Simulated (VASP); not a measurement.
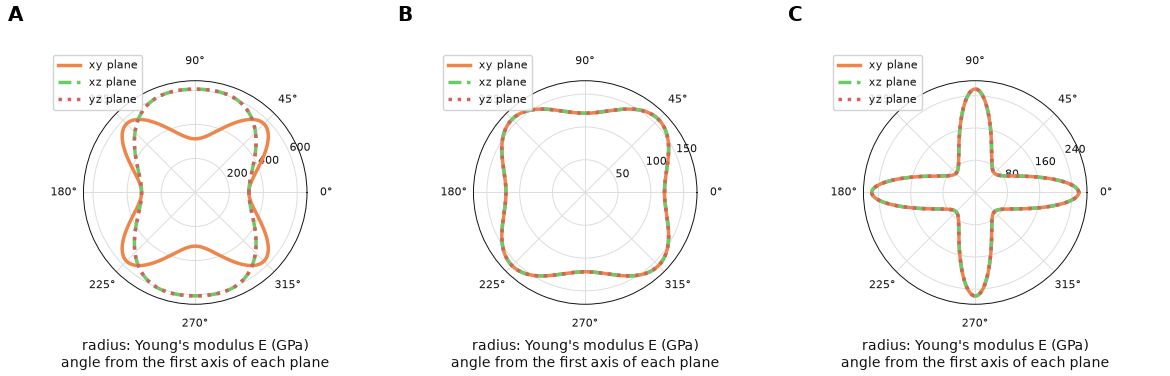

Each panel shows the Young's modulus as a function of direction in the xy, xz and yz planes for one of these solids: Cu₃N, Pm-3m (No. 221), 13.4 Å³/atom; Si, Fd-3m (No. 227), 20.1 Å³/atom; SiO₂, P4_2/mnm (No. 136), 7.9 Å³/atom.

Method: plane-wave DFT, no spin polarisation; elastic constants in Voigt order on the axes of the given cell (VASP 6.6.1). Level: PBEsol.

### Match the panels to the solids.

A is SiO₂ (E along x, y, z: 315, 315, 607 GPa); B is Si (E along x, y, z: 121, 121, 121 GPa); C is Cu₃N (E along x, y, z: 257, 257, 257 GPa).

Cost: 3 timed runs behind this (PBEsol elastic-constant; inputs of 2 to 6 atoms) took 3.4 to 70 min of wall time each, on 1 to 2 MPI ranks of various Intel Xeon processors. The hosts were shared with other jobs.
